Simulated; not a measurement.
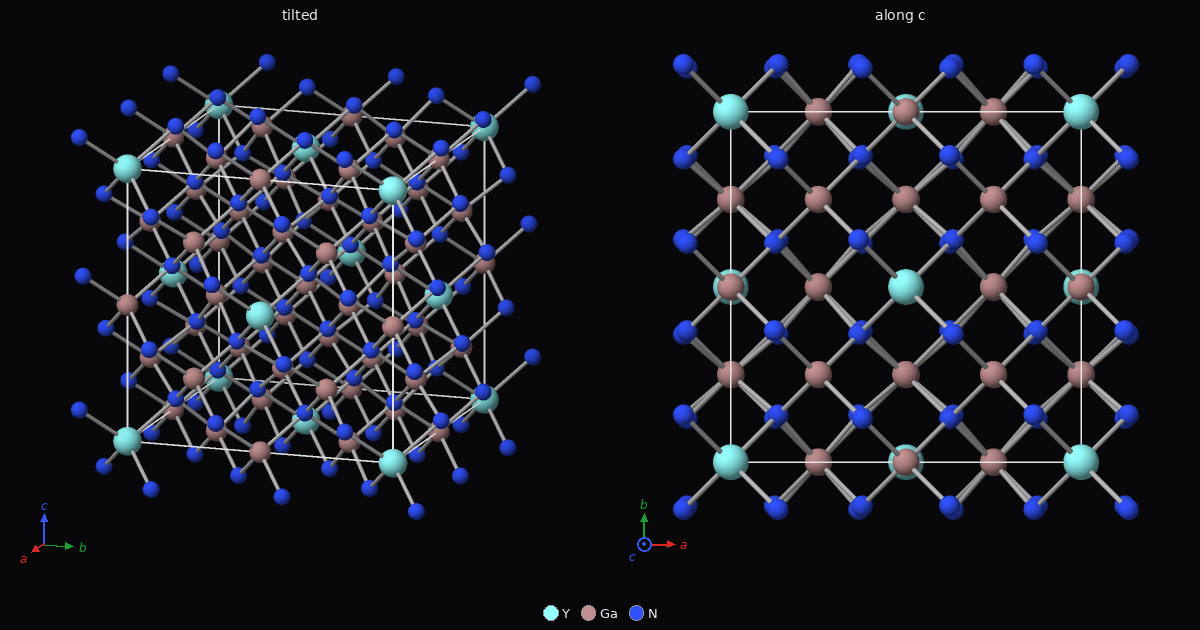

An orthographic ball-and-stick view of the structure, slightly off an axis and along the c axis. Lines trace the edges of the conventional unit cell. Some neighbours outside the box are added. Cell: a = 9.097 Å, b = 9.097 Å, c = 9.097 Å, α = 90.00°, β = 90.00°, γ = 90.00°.

Describe the crystal.

- Its composition is YGa7N8.
- The structure has F-43m (No. 216) symmetry and a face-centred cubic lattice.
- With Z = 4, the cell contains 4 Y, 28 Ga, 32 N.
- The Y atoms are each bonded to four N in a tetrahedral arrangement at about 2.1 Å. The coordination shell of Ga holds four N in a tetrahedral arrangement at about 1.9 to 2.0 Å. N takes two kinds of site: 16e with three Ga and one Y in a distorted tetrahedral arrangement (about 1.9 Å to Ga, 2.1 Å to Y); 16e with four Ga in a tetrahedral arrangement at about 2.0 Å.
- The bonds build a three-dimensional framework.

It goes back to a structure listed in the Materials Project, repeated into a supercell with a point defect put in. The atoms were relaxed in a fixed cell with DFT PBE, scalar-relativistic, plane waves, PAW.

Run time: the PBE relaxation behind this (16 atoms in its input) needed 30 s of wall time on 4 threads of Arm Neoverse V1, with a peak memory of 0.8 GiB. The command was `dft run input.yaml --threads 4 --pin off --max-ram 8192MiB --backend cpu --events-out ev --progress --plain --runs-dir out`. The host was shared with other jobs. The program was a development build.
